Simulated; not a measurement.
## Rh: 5 runs along one coordinate

System: Rh (I4/mmm, 1 atom in the cell).
Method: DFT r2SCAN, scalar-relativistic, plane waves, PAW, no spin polarisation.

The 5 runs differ only in the geometry, by a strain of the cell at fixed fractional positions. Against run 3, the strain is εxx = η and εyy = η. The structure derives from an entry of the Crystallography Open Database.

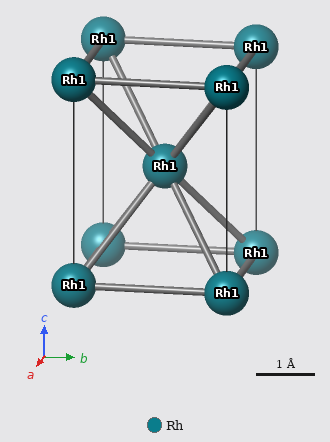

Figure 1. The structure of run 3 (ball-and-stick view of the cell 2 times as large as that of the calculation, set on its symmetry axes, seen slightly off an axis; atoms are numbered from 1 in the order of the input). An atom can appear more than once, as a periodic image.

## Input of run 3
```yaml
crystal:
  lattice:
    - [0.0, 1.90155, 1.8445035]
    - [1.90155, 0.0, 1.8445035]
    - [1.90155, 1.90155, 0.0]
  atoms:
    - { symbol: Rh, position: [0.0, 0.0, 0.0] }
basis:
  ecutwfc: 500
kpoints:
  mp_grid: { grid: [22, 22, 22] }
hamiltonian:
  xc: r2scan
scf:
  occupations: { method: gaussian, width: 0.15 }
output:
  forces: true
  stress: true
  eigenvalues: true
```

Command:
```bash
dft run input.yaml --threads 1 --pin off --max-ram 2560MiB --backend cpu --events-out ev --progress --plain --runs-dir out
```

Lattice vectors (Å) and fractional positions of run 3:
```
   0.000000    1.901550    1.844504
   1.901550    0.000000    1.844504
   1.901550    1.901550    0.000000
Rh  0.000000  0.000000  0.000000
```

Run 4 differs from it as follows:
```diff
-    - [0.0, 1.90155, 1.8445035]
-    - [1.90155, 0.0, 1.8445035]
-    - [1.90155, 1.90155, 0.0]
+    - [0.0, 1.93007325, 1.8445035]
+    - [1.93007325, 0.0, 1.8445035]
+    - [1.93007325, 1.93007325, 0.0]
```

## Results, with one run withheld

| run | strain parameter η (%) | free energy per atom, from the lowest run given (meV) | pressure (GPa) |
| --- | --- | --- | --- |
| 1 | −3.0000 | 88.63 | 31.55 |
| 2 | −1.5000 | 29.01 | 19.17 |
| 3 | 0.0000 | 0.00 | 8.69 |
| 4 | 1.5000 | ? | ? |
| 5 | 3.0000 | 17.45 | −7.55 |

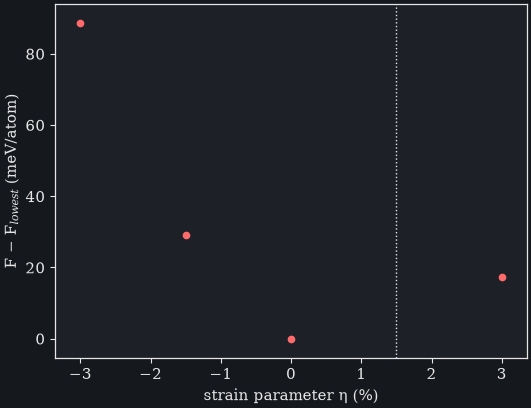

Figure 2. Free energy per atom of the runs given; the dotted line marks run 4.

Estimate the energy of run 4 from the others.

A quadratic polynomial in the coordinate, fitted to the 4 runs given, misses them by at most 1.19 meV per atom. With x = η + 0.3750, it reads F = 4.3596 − 16.246 x + 5.976 x² (meV per atom). At run 4 it gives −5.09 meV per atom, and the run itself gives −2.61. The fit has its minimum at η = 0.9843 %.

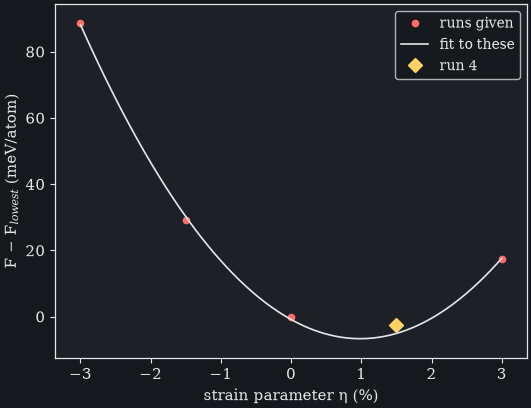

Figure 3. The fit and the withheld run.

## Output, shortened to warnings, some set-up lines, iterations and results (run 4)
```
Basis set: ecut = 500 eV, 339 PW (Γ), exchange–correlation on 80×80×80 points (64 copies of the dense FFT grid, shifted against one another)
Symmetry: 16 space group operations
k-points: 834 of 10648
Initial density: superposition of atomic densities (neutral atoms: chi_scale 0, normalization atom), corrected by the library's trained network
[...]
SCF iter   1: F=—  HF=-6415.255050 eV  |F-HF|=—  |Δ(HF+E_count)|=         —  Δρ=1.04e-2  dr2=3.96e-3  dr2_τ=9.76e-3  ethr=1.77e-3  ⟨swp⟩=5.0  Hψ=60814  notcnv=0
SCF iter   2: F=—  HF=-6415.266065 eV  |F-HF|=—  |Δ(HF+E_count)|=   1.10e-2  Δρ=5.62e-3  dr2=1.25e-3  dr2_τ=1.89e-4  ethr=2.33e-5  ⟨swp⟩=2.1  Hψ=22066  notcnv=0
SCF iter   3: F=—  HF=-6415.266408 eV  |F-HF|=—  |Δ(HF+E_count)|=   3.43e-4  Δρ=8.05e-4  dr2=8.44e-5  dr2_τ=1.04e-5  ethr=7.35e-6  ⟨swp⟩=2.6  Hψ=16950  notcnv=0
SCF iter   4: F=—  HF=-6415.266408 eV  |F-HF|=—  |Δ(HF+E_count)|=   5.69e-7  Δρ=2.90e-4  dr2=5.61e-6  dr2_τ=2.41e-6  ethr=4.96e-7  ⟨swp⟩=2.3  Hψ=16348  notcnv=0
SCF iter   5: F=—  HF=-6415.266409 eV  |F-HF|=—  |Δ(HF+E_count)|=   1.17e-6  Δρ=8.58e-5  dr2=4.43e-7  dr2_τ=6.99e-8  ethr=3.30e-8  ⟨swp⟩=2.7  Hψ=18423  notcnv=0
SCF iter   6: F=-6415.266410 eV  HF=-6415.266410 eV  |F-HF|=6.01e-9  |Δ(HF+E_count)|=   9.56e-7  Δρ=1.29e-5  dr2=6.43e-9  dr2_τ=3.07e-9  ethr=5.88e-10  ⟨swp⟩=5.8  Hψ=51194  …
SCF 1 converged in 6 iterations: F = -6415.266410 eV  dr2 = 6.43e-9
SCF converged after 6 iterations
Free energy (F): -6415.266410 eV
Harris-Foulkes:  -6415.266410 eV  (|F-HF|=6.01e-9)
Internal energy: -6415.251924 eV  (E = F + TS)
E sigma→0 (E₀):  -6415.259167 eV
Entropy (-TS):   -0.014486 eV (-14.486 meV/atom)
Fermi energy:    22.208520 eV
--- Per-component energies (eV) ---
  E_band       = -102.207080
  E_kinetic    = 573.205345
  E_local      = -1563.736898  (includes V_loc(G=0)·N_el)
  E_nonlocal   = 355.383796
  E_hartree    = 550.284470
  E_xc         = -216.820292
  E_vxc        = -314.141274  (∫ρ·V_xc dr)
  E_paw        = -3604.221844  (= ΣΔE_a)
  E_vpaw       = -274.738292  (= ΣTr[D̂ρ^β])
  E_aug_tail   = 0.000622  (compensation charges beyond the density's cutoff)
  E_vtau       = 21.250692  (kinetic-family band-sum trace: ∫τ·v_τ [+ j·A + Jᵃ·Aᵃ] dr)
  E_ewald      = -2508.977163
  E_core_change = -0.369959  (= ΣΔE_core)
  E_smearing   = -0.014486  (= −TS)
  E_closure    = -0.000000  (closes the sum)
  Σ components = -6415.266410   (vs F -6415.266410, Δ=0.00e0)
--- Forces (eV/Å), atoms counted from 1 ---
  atom   1  Rh    -0.00000000     0.00000000    -0.00000000
  max |Σ_I F_I| component: 7.40e-32 eV/Å
--- Stress (GPa, compression-positive) ---
       -3.671850       0.000000       0.000000
        0.000000      -3.671850       0.000000
        0.000000       0.000000       6.917767
  P = ⅓ Tr σ = -0.1420 GPa (-1.420 kbar)
```

Run times: 5 timed runs behind this (r2SCAN single point) took 6.6 to 20 s of wall time each (median 19 s), on one thread of Arm Neoverse V1. The hosts were shared with other jobs. The program was a development build.
